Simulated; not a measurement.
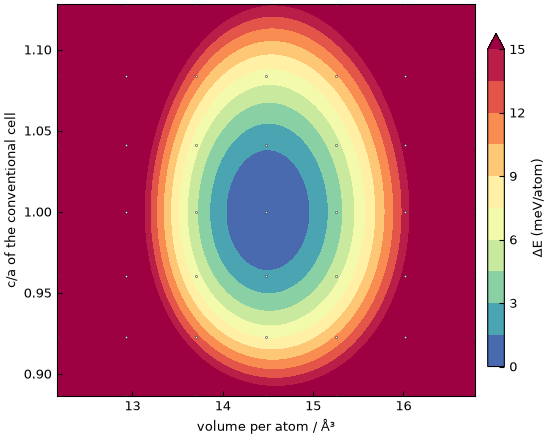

RbBH4 (F-43m, No. 216; 6 atoms in the cell). 
- The energy is mapped over volume and the cell's shape.
- The first coordinate is: volume per atom; the second: c/a of the conventional cell.
- Nothing is relaxed (fractional coordinates fixed).
- The grid has 7 × 7 points.
- Points are written as (first, second).
- All energies are given in meV/atom relative to the lowest grid point.
- All numbers below come from an electronic-structure code, DFT PBE, scalar-relativistic, plane waves, PAW. Settings: cutoff 520 eV, k-mesh 6×6×6, gaussian smearing 0.05 eV, no spin polarisation.

In the figure: filled contours, dots at the grid points, one colour for all values above the top of the scale. Between grid points the surface is interpolated.

**Estimate the position of the minimum and the force constants in these coordinates.**

The interpolated minimum is at volume per atom ≈ 14.48 Å³, c/a of the conventional cell ≈ 1.000. The curvatures there are about 0.084 eV/(Å³)² and 13 eV, with a cross term of about 0 eV/Å³ (per cell of 6 atoms). Round the minimum the two coordinates are nearly uncoupled.

Timing: the run behind this (6 atoms in its input) took 4.3 min of wall time on one thread of Arm Neoverse V1. The command was `dft run input.yaml --threads 1 --pin off --max-ram 2048MiB --backend cpu --events-out ev --progress --plain --runs-dir out`. The host was shared, so the time is rough. The program was a development build.
